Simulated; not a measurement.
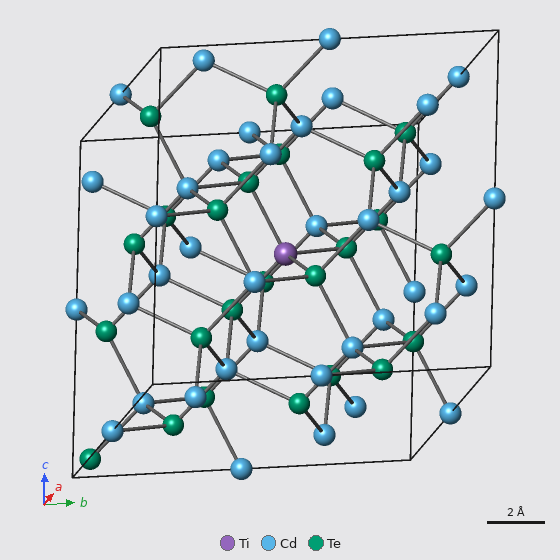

View from a general direction, drawn as a ball-and-stick model. The supercell is outlined; an atom on or near a face, edge or corner is repeated at each equivalent position. The host is CdTe, in a cell of 48 sites, and the cell is neutral.

Question: Spot the defect.

Answer: Titanium on a cadmium site (a substitutional impurity). It is bonded to four Te in a tetrahedral arrangement at about 2.9 Å.

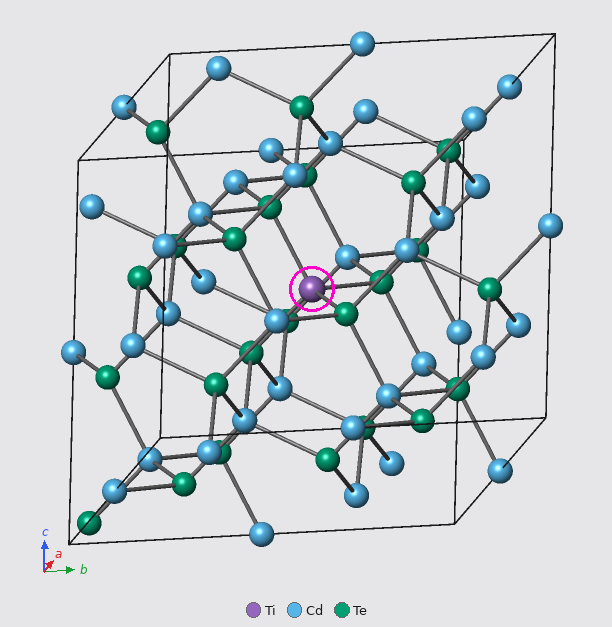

The same cell with a ring at the defect's site.

Starting structure: a structure listed in the Materials Project, repeated into a supercell with a point defect put in. Earlier steps of the study, as a rule a relaxation of our own, may have changed the cell and positions, so they can lie some per cent off the listed ones. It was set up as input for a calculation with the program.

Time and hardware: the PBE relaxation behind this (48 atoms in its input) was stopped at its time limit after 20 min of wall time on 4 threads of Arm Neoverse V1, with a peak memory of 5.7 GiB. The machine was shared with other jobs. The program was a development build.
